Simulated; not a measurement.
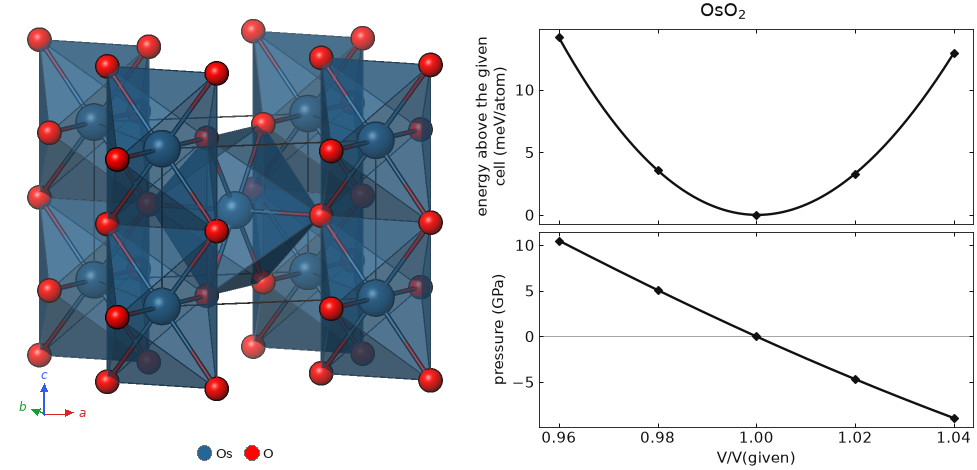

Method: plane-wave density functional theory, PAW datasets, Gaussian smearing 0.05 eV: equation of state, the given zero-pressure cell scaled in volume with shape and atoms relaxed (as far as symmetry leaves them free). Level: rPW86-PBE with rVV10, collinear spin. Hubbard U_eff: Os 2 eV. The state reached is antiferromagnetic.

```
                setting   value
exact exchange fraction       0
          fraction rule   fixed
     exchange screening   0 1/Å
            wave cutoff  420 eV
                 k mesh   6×6×8
```

Cell as given: a = 4.571 Å, b = 4.571 Å, c = 3.238 Å, α = 90.00°, β = 90.00°, γ = 90.00°; 6 atoms.

Energy above the given cell and pressure against V/V(given) for OsO₂, space group P4_2/mnm (No. 136). The conventional cell is drawn beside the plot.

V(given) is 11.28 Å³/atom.

The energy above the given cell is 14.18 meV/atom at V/V(given) 0.96 and 12.92 meV/atom at 1.04; the lowest computed point is at V/V(given) 1.00 (0.00 meV/atom), and no other minimum shows. The pressure falls from 10.49 GPa at V/V(given) 0.96 to −8.95 GPa at 1.04, and changes sign near 1.00. The bulk modulus is 240 GPa. The gap on the k mesh is 0 eV.

Note: filled bands differ between k-points; no spin-orbit coupling, which matters for these elements; state of the open shells carried from another run.

Time and hardware: 5 of the runs behind this (inputs of 6 atoms) took 17 to 41 s of wall time each (median 34 s), on 4 threads of Arm Neoverse V1. Launch command: `dft run input.yaml --threads 4 --pin off --max-ram 8192MiB --backend cpu --events-out ev --progress --plain --runs-dir out`. The hosts were shared, so the times are rough. The program was a development build.
